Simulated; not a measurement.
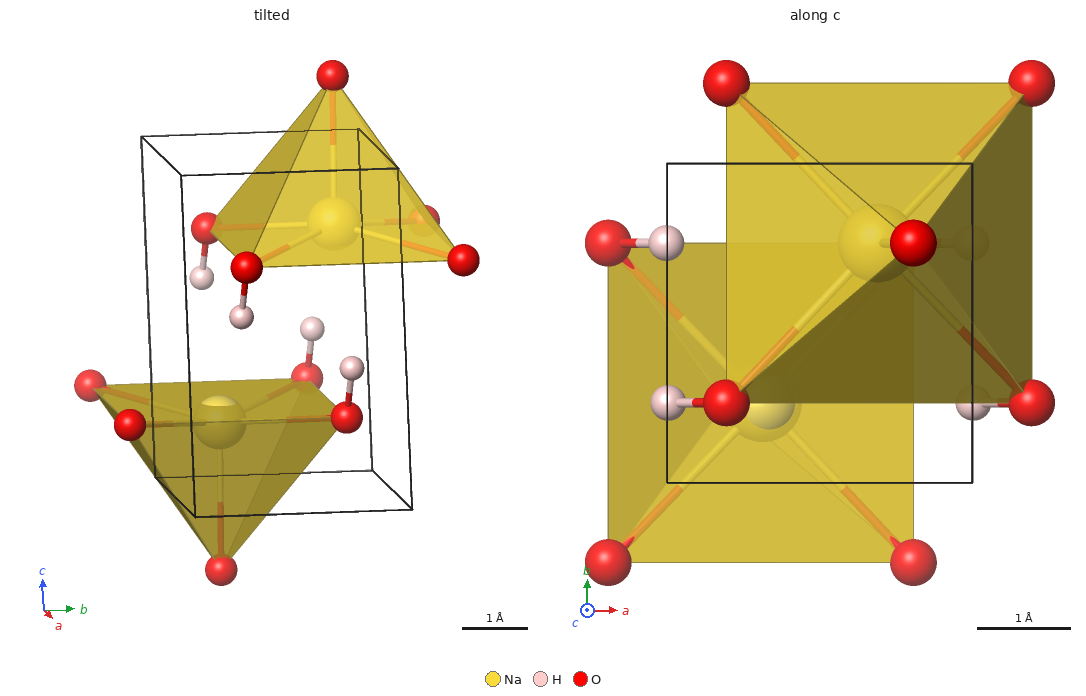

Shown here is a polyhedral view of the crystal, taken slightly off an axis and along the c axis. The edges of the conventional unit cell are marked. Some neighbours outside the box are added.

NaHO, space group P2_1/m (No. 11), a = 3.370 Å, b = 3.437 Å, c = 5.331 Å, α = 90.00°, β = 103.03°, γ = 90.00°. The structure comes from a structure as deposited in the Crystallography Open Database. Earlier steps of the study may have refined or changed the cell and positions. It was the input of a calculation with the program.

This one geometry was computed with an electronic-structure code (DFT, plane waves, PAW) at three levels of theory: PBE+D3(BJ), r2SCAN and PBEsol.

How does the band gap change with the level of theory?

Answer. PBEsol: a gap of 3.26 eV, direct; PBE+D3(BJ): a gap of 3.39 eV, direct; r2SCAN: a gap of 4.05 eV, direct.

Collect the results in a table.

Answer.
| level | cutoff (eV) | k-mesh of the run's cell | gap (eV) | pressure (GPa) |
| --- | --- | --- | --- | --- |
| PBE+D3(BJ) | 420 | 8×8×4 | 3.39 | 0.0 |
| r2SCAN | 500 | 8×8×4 | 4.05 | -0.8 |
| PBEsol | 420 | 8×8×4 | 3.26 | 0.5 |

Gaps are taken on the k-mesh, the band path or extra points of each run.

Wall time of the runs with 6 atoms in the input: PBEsol single point, 70 s; PBE+D3(BJ) single point, 71 s; r2SCAN single point, 86 s. They ran on one thread of Intel Xeon Platinum 8488C (Sapphire Rapids). The times give a sense of scale, and aren't a controlled comparison. The hosts were shared, and the program was a development build.
